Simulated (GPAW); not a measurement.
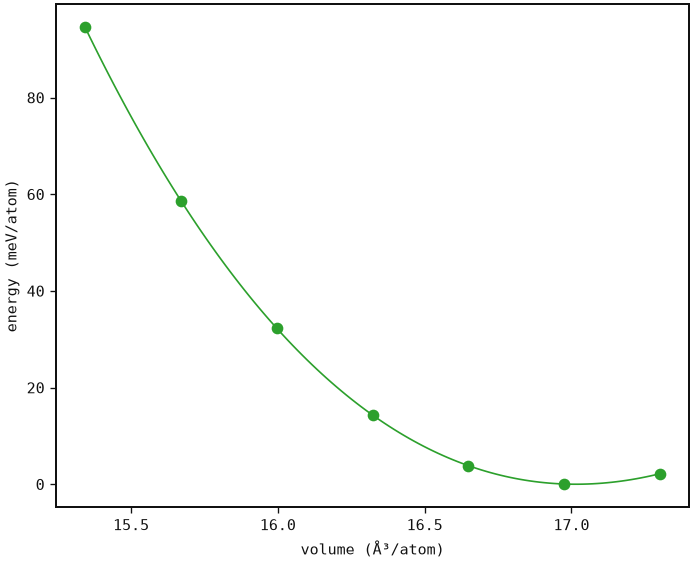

The plot gives the computed energy against volume for InRh, space group Pm-3m (No. 221).

Starting cell:
```cif
data_structure
_symmetry_space_group_name_H-M 'P 1'
_symmetry_Int_Tables_number 1
_cell_length_a 3.1960
_cell_length_b 3.1960
_cell_length_c 3.1960
_cell_angle_alpha 90.000
_cell_angle_beta 90.000
_cell_angle_gamma 90.000
_cell_volume 32.65
loop_
_atom_site_label
_atom_site_type_symbol
_atom_site_fract_x
_atom_site_fract_y
_atom_site_fract_z
_atom_site_occupancy
In1 In 0.50000 0.50000 0.50000 1
Rh1 Rh 0.00000 0.00000 0.00000 1
```

Calculation (GPAW 26.7.0): PAW DFT in plane waves, on a grid or in atomic orbitals, no spin polarisation; energies at scaled volumes of the given cell, shape and fractions fixed, counted from the fit's minimum, third-order Birch-Murnaghan fit. Level: PBE.

- k mesh: 8×8×8
- occupations: Fermi–Dirac
- smearing width: 0.05 eV
- potentials: GPAW PAW data sets (gpaw data 1.2.1)
- wave cutoff: 600 eV
- program settings: basis pw

This calculation gives: equilibrium volume 17.02 Å³/atom and bulk modulus 150 GPa.

Now In is replaced by Ti on all its sites, which gives TiRh in the same structure. The second calculation uses k mesh 9×9×9. How do these quantities change?

The equilibrium volume falls from 17.02 to 15.14 Å³/atom (−11 %) and the bulk modulus rises from 150 to 186 GPa (+24 %).

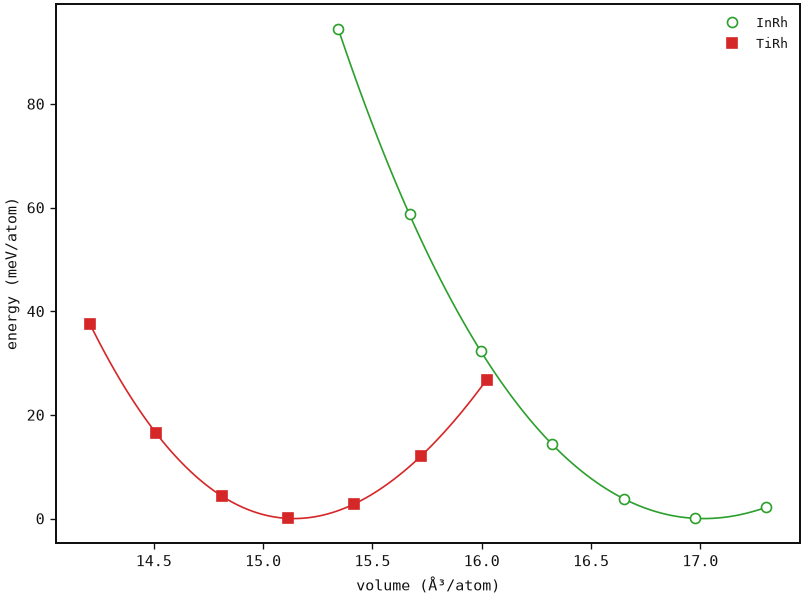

The two results together.

V0 and the bulk modulus come from third-order Birch–Murnaghan fits.

Of two timed runs behind this (PBE equation of state; inputs of 2 atoms), the shorter took 1.9 min of wall time and the longer 2.5 min, on one thread of Arm Neoverse V1. The hosts were shared with other jobs, which can slow a run.
